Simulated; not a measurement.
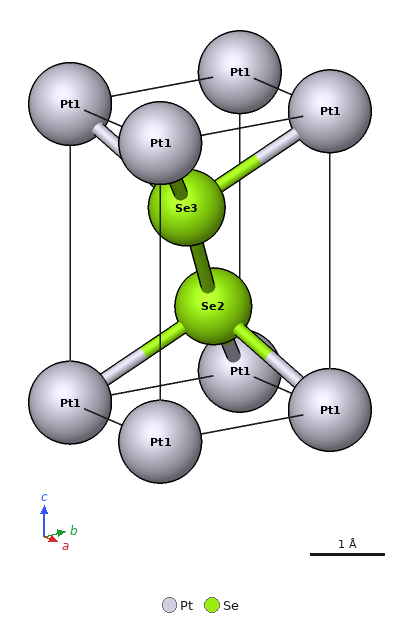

**Figure 1.** The input geometry (ball-and-stick view of the cell of the calculation, seen slightly off an axis; atoms are numbered from 1 in the order of the input). Near neighbours in the crystal (not all of them lie inside the picture): Pt has 6 Se at 2.40 Å; Se has 3 Pt at 2.40 Å and 3 Se at 2.67 Å.

**Single-point calculation of PtSe2**

PtSe2 (P-3m1, 3 atoms in the cell), computed with DFT, LDA, plane waves, PAW, no spin polarisation.

The structure derives from an entry of the Crystallography Open Database. Some settings of this run were made unusual or wrong on purpose. Figures and captions count atoms from 1; the log counts them from 0 in places.

## Input
```yaml
crystal:
  lattice:
    - [3.5924852702, 0.0, 0.0]
    - [-1.7962426351, 3.1111835067, 0.0]
    - [0.0, 0.0, 4.1180988208]
  atoms:
    - { symbol: Pt, position: [0.0, 0.0, 0.0] }
    - { symbol: Se, position: [0.3333333333, 0.6666666667, 0.2951636713] }
    - { symbol: Se, position: [0.6666666667, 0.3333333333, 0.7048363287] }
basis:
  ecutwfc: 420
kpoints:
  mp_grid: { grid: [12, 11, 9] }
hamiltonian:
  xc: lda
scf:
  occupations: { method: fermi_dirac, width: 0.15 }
  max_iter: 60
output:
  forces: true
  eigenvalues: true
  stress: true
```

Launch command:
```bash
dft run input.yaml --threads 1 --pin off --max-ram 3072MiB --backend cpu --events-out ev --progress --plain --runs-dir out
```

## Output
```
Warning: crystal.symmetry: narrowed to the stabiliser of the k-point mesh — unitary ops 12 → 2; excluded 10 operations that carry a point of the 12×11×9 mesh (shift [0, 0, 0]) off the mesh (the run samples exactly the mesh kpoints.mp_grid names, as under crystal.symmetry.detect: false, and its converged state has the mesh's symmetry, not the crystal's; ε∞, the Born charges and the force constants of a linear response (`dielectric:` by the response, `phonons.method: dfpt`) are averaged over those of the crystal's operations that the state keeps within a tolerance, where `mesh_tensors`, `unaveraged_element` or `gamma_mean_max_change_ev_ang2` stands beside them; a row that `dielectric.field_direction` solves alone is averaged likewise, with nothing beside; a Γ-centred mesh of equal divisions is mapped onto itself by every operation and keeps the whole group, as does a half-shifted one under kpoints.further_shifts: images)
Engine: dft, x86_64-unknown-linux-gnu
Pseudopotentials: kind: paw
Pseudopotential: Pt, paw, valence charge 18, recommended cutoff 420 eV (normal), Pt.paw
Pseudopotential: Se, paw, valence charge 16, recommended cutoff 420 eV (normal), Se.paw
Functional definition: SPW92
  exchange = slater_x
  correlation = pw_c
Crystal: 3 atoms, lattice volume = 46.028 Å³
Basis set: ecut = 420 eV, 865 PW (Γ)
Bands: 30, of which v1, the nominal top of the filled ones, is band 25 counted from 1 (24 counted from 0)
Symmetry: 2 space group operations
k-points: 595 of 1188
Non-local potential: Pt, projectors of the file, l = 0: 3, l = 1: 2, l = 2: 2, l = 3: 1
Non-local potential: Se, projectors of the file, l = 0: 2, l = 1: 2, l = 2: 3, l = 3: 1
PAW form: soft (Blöchl's): semilocal exchange-correlation on the pseudo side does not see the compensation charge
PAW frozen core: Pt, regenerated for the run's functional, and the local potential with it (the file was generated under x = pbe(κ = 0.804, μ = 0.2195149727645171), c = pbe(β = 0.06672455060314922))
PAW frozen core: Se, regenerated for the run's functional, and the local potential with it (the file was generated under x = pbe(κ = 0.804, μ = 0.2195149727645171), c = pbe(β = 0.06672455060314922))
PAW one-centre angular grid: Pt, 590 points (default); XC on 64 Gauss nodes
PAW one-centre angular grid: Se, 590 points (default); XC on 64 Gauss nodes
Initial density: superposition of atomic densities (neutral atoms: chi_scale 0, normalization atom), corrected by the library's trained network
Initial wavefunctions: pseudopotential atomic-orbital guess
Functional: x = slater, c = lda
SCF iter   1: F=—  HF=-23011.842128 eV  |F-HF|=—  |Δ(HF+E_count)|=         —  Δρ=7.33e-3  dr2=1.86e-2  ethr=1.77e-3  ⟨swp⟩=5.0  Hψ=67991  notcnv=0
preconditioner: auto → Kerker (q_TF=auto, 2.766 Å⁻¹)  [metal: Δε(μ)=0.022 eV  Ē_g=11.492 eV  σ=0.150 eV  W_gap=0.04  n_scr=20 (ndim 8)  ℏωp=25.7 eV  f_vac=0.000  D(μ)=0.47/eV (n_scr^D=0)]
SCF iter   2: F=—  HF=-23011.838705 eV  |F-HF|=—  |Δ(HF+E_count)|=   3.42e-3  Δρ=3.23e-3  dr2=2.42e-3  ethr=3.72e-5  ⟨swp⟩=1.9  Hψ=24735  notcnv=0
SCF iter   3: F=—  HF=-23011.838141 eV  |F-HF|=—  |Δ(HF+E_count)|=   5.65e-4  Δρ=1.05e-3  dr2=3.18e-4  ethr=4.84e-6  ⟨swp⟩=2.1  Hψ=31061  notcnv=0
SCF iter   4: F=—  HF=-23011.838074 eV  |F-HF|=—  |Δ(HF+E_count)|=   6.65e-5  Δρ=1.69e-4  dr2=1.59e-5  ethr=6.35e-7  ⟨swp⟩=2.0  Hψ=24454  notcnv=0
SCF iter   5: F=—  HF=-23011.838067 eV  |F-HF|=—  |Δ(HF+E_count)|=   6.92e-6  Δρ=8.85e-5  dr2=4.02e-6  ethr=3.19e-8  ⟨swp⟩=2.0  Hψ=30333  notcnv=0
SCF iter   6: F=—  HF=-23011.838066 eV  |F-HF|=—  |Δ(HF+E_count)|=   1.46e-6  Δρ=2.27e-5  dr2=3.97e-7  ethr=8.04e-9  ⟨swp⟩=2.0  Hψ=30357  notcnv=0
SCF iter   7: F=-23011.838066 eV  HF=-23011.838066 eV  |F-HF|=1.67e-8  |Δ(HF+E_count)|=   6.65e-8  Δρ=5.39e-6  dr2=2.35e-8  ethr=2.00e-10  ⟨swp⟩=4.3  Hψ=67025  notcnv=0
SCF 1 converged in 7 iterations: F = -23011.838066 eV  dr2 = 2.35e-8
  greatest PAW one-centre occupation: 1.000 electrons in one spin orbital (limit 2), on the Se atom at site 2 (counted from 0), in its partial waves of l = 2
```

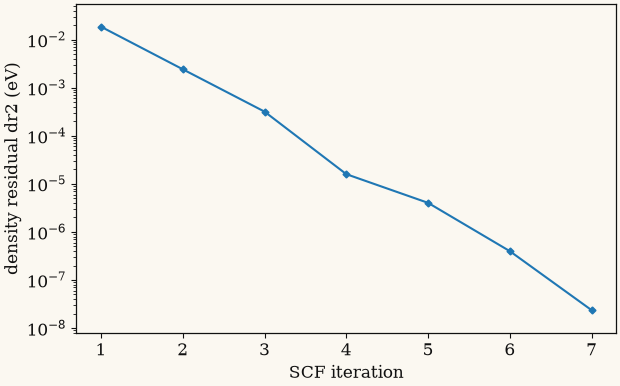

**Figure 2.** Convergence of the self-consistent field: density residual dr2 against the SCF iteration. The residual falls at every step.

```
SCF converged after 7 iterations
Free energy (F): -23011.838066 eV
Harris-Foulkes:  -23011.838066 eV  (|F-HF|=1.67e-8)
Internal energy: -23011.799146 eV  (E = F + TS)
E sigma→0 (E₀):  -23011.818606 eV
Entropy (-TS):   -0.038920 eV (-12.973 meV/atom)
Fermi energy:    18.936448 eV
--- Per-component energies (eV) ---
  E_band       = -707.056731
  E_kinetic    = 893.747406
  E_local      = -5383.858251  (includes V_loc(G=0)·N_el)
  E_nonlocal   = -968.546767
  E_hartree    = 2567.150263
  E_xc         = -475.837303
  E_vxc        = -510.461802  (∫ρ·V_xc dr)
  E_paw        = -12834.070529  (= ΣΔE_a)
  E_vpaw       = 127.760312  (= ΣTr[D̂ρ^β])
  E_aug_tail   = -0.001048  (compensation charges beyond the density's cutoff)
  E_ewald      = -6815.281513
  E_core_change = 4.898594  (= ΣΔE_core)
  E_smearing   = -0.038920  (= −TS)
  E_closure    = 0.000000  (closes the sum)
  Σ components = -23011.838066   (vs F -23011.838066, Δ=0.00e0)
--- Forces (eV/Å), atoms counted from 1 ---
  atom   1  Pt     0.00000000     0.00000000     0.00000000
  atom   2  Se     0.01009235     0.00254421    -0.01083642
  atom   3  Se    -0.01009235    -0.00254421     0.01083642
  max |Σ_I F_I| component: 0.00e0 eV/Å
--- Stress (GPa, compression-positive) ---
       35.055720      -0.041805       0.022890
       -0.041805      34.990949      -0.000536
        0.022890      -0.000536      35.000312
  P = ⅓ Tr σ = 35.0157 GPa (350.157 kbar)
--- Band table (eV; the first three rows and the last of 595) ---
  k-point 0: bands = ["-80.9141", "-35.1388", "-35.1374", "-35.0266", "-30.1604", "-30.1601", "-30.1418", "-30.1417", "-30.1331", "-30.1324", "-30.1322", "-30.1213", "-30.1164", "-30.1160", "0.9182", "6.7072", "10.2450", "11.3062", "11.3068", "14.4314", "14.4318", "16.1921", "17.7918", "17.7920", "19.2138", "19.2146", "19.6509", "22.0447", "24.5490", "26.1233"]
  k-point 1: bands = ["-80.9141", "-35.1388", "-35.1374", "-35.0268", "-30.1597", "-30.1593", "-30.1423", "-30.1421", "-30.1332", "-30.1319", "-30.1317", "-30.1211", "-30.1172", "-30.1168", "1.0171", "6.2688", "10.7033", "11.3417", "11.3423", "14.3913", "14.3917", "16.1880", "17.4641", "17.4644", "19.5090", "19.6237", "19.6243", "21.8900", "25.0519", "26.1652"]
  k-point 2: bands = ["-80.9141", "-35.1387", "-35.1374", "-35.0272", "-30.1576", "-30.1573", "-30.1434", "-30.1433", "-30.1334", "-30.1308", "-30.1306", "-30.1208", "-30.1192", "-30.1189", "1.3101", "5.3483", "11.4350", "11.4356", "11.6832", "14.3038", "14.3042", "16.1737", "16.8874", "16.8879", "18.8318", "20.4539", "20.4545", "22.2427", "25.9237", "26.1914"]
  k-point 594: bands = ["-80.9137", "-35.1545", "-35.1439", "-35.0259", "-30.1544", "-30.1502", "-30.1410", "-30.1386", "-30.1377", "-30.1356", "-30.1280", "-30.1263", "-30.1232", "-30.1203", "3.3744", "4.3399", "10.1429", "12.0110", "12.3502", "13.7733", "14.4534", "14.8371", "15.1203", "15.4754", "16.4943", "19.7985", "22.0434", "24.6621", "25.3192", "26.7906"]
```

## Outcome

```json
{"quantity": "outcome", "value": "converged"}
{"quantity": "space group (tolerance 0.01 Å)", "value": "P-3m1 (164)"}
{"quantity": "electrons treated", "value": "50"}
{"quantity": "free energy", "value": "−23011.8381 eV"}
{"quantity": "Fermi energy", "value": "18.936 eV"}
{"quantity": "gap on the k-point mesh", "value": "none (metallic)"}
{"quantity": "pressure", "value": "35.02 GPa"}
{"quantity": "largest force (length of the vector)", "value": "0.015 eV/Å"}
{"quantity": "hardware", "value": "1 thread of AMD EPYC (Zen 3), 64 GiB of memory available, shared host"}
{"quantity": "wall time", "value": "28 s"}
{"quantity": "peak memory", "value": "0.84 GiB"}
```

## Remarks

The input was spoiled on purpose: a mesh that breaks the symmetry (`kpoints.mp_grid.grid`). It hardly changed the energy here: the run converged to that of the sound run within 1 meV per atom. Results are sensitive to the k-point mesh. The program warns: the k-point mesh lowers the symmetry that the run can use.
